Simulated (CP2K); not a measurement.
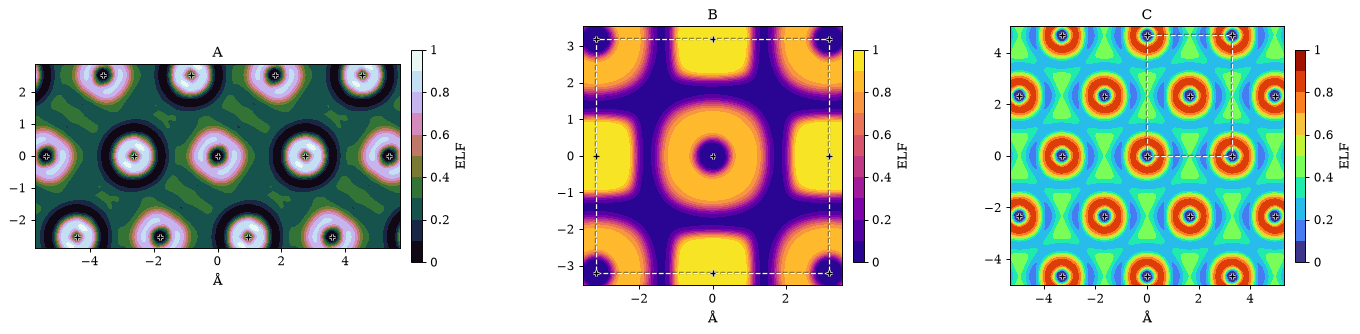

The ELF of 3 systems, each on a plane through atoms (crosses mark nuclei in the plane).

These are results of CP2K, Kohn-Sham DFT of a periodic cell, PBE, GTH-PBE with UZH-TZVP basis, not measurements.

System 1: MgRh, the (111) plane of the standardised cell. Space group P1; changed on purpose from its base cell (atoms moved at random by about 0.05 A); not relaxed (largest force 0.4 eV/Å); computed pressure about 5 GPa in this cell.

```cif
data_structure
_symmetry_space_group_name_H-M 'P 1'
_symmetry_Int_Tables_number 1
_cell_length_a 4.3829
_cell_length_b 4.3829
_cell_length_c 3.0992
_cell_angle_alpha 90.000
_cell_angle_beta 90.000
_cell_angle_gamma 90.000
_cell_volume 59.54
loop_
_atom_site_label
_atom_site_type_symbol
_atom_site_fract_x
_atom_site_fract_y
_atom_site_fract_z
_atom_site_occupancy
Rh1 Rh 0.49260 0.00000 0.50730 1
Rh2 Rh 0.99260 0.50000 0.50730 1
Mg1 Mg 0.00675 0.00205 0.99993 1
Mg2 Mg 0.50675 0.50205 0.99993 1
```

System 2: Ta, the (110) plane of the conventional cell. Space group Im-3m.

```
Ta
1.0
     1.90673   -1.34826   -2.33526
     1.90673    2.69653    0.00000
     1.90673   -1.34826    2.33526
Ta
2
Direct
  0.00000 0.00000 0.00000
  0.50000 0.50000 0.50000
```

System 3: CsH, the (010) plane of the conventional cell. Space group Fm-3m.

```xyz
8
Lattice="4.5085 2.6030 -3.6812 0.0000 5.2060 3.6812 4.5085 -2.6030 3.6812" Properties=species:S:1:pos:R:3 pbc="T T T"
Cs    0.0000    0.0000    0.0000
Cs    2.2543    1.3015    3.6812
Cs    2.2543    3.9045    0.0000
Cs    4.5085    0.0000    0.0000
H     0.0000    2.6030    1.8406
H     2.2543   -1.3015    1.8406
H     2.2543    1.3015   -1.8406
H     4.5085    2.6030    1.8406
```

Q: Which map belongs to which system?

A: Panel A is system 1, MgRh: the plane holds Rh and Mg. Mg–Rh (2.62 Å): the ELF is about 0.30 at the midpoint. Panel B is system 3, CsH: the plane holds Cs and H. Cs–H (3.19 Å): the ELF climbs to about 1 towards the hydrogen. Panel C is system 2, Ta: the plane holds Ta. Ta–Ta (2.86 Å): the ELF is about 0.30 at the midpoint (no shared electron pair shows on this line).

Timing: 3 timed runs behind this (PBE single point) took 37 s to 1.7 min of wall time each, on one thread of Arm Neoverse V1 or Arm Neoverse V2. Launch command of the longest: `OMP_NUM_THREADS=1 cp2k.psmp -i ta_scf.inp -o ta_scf.out`. The hosts were shared, so the times are rough.
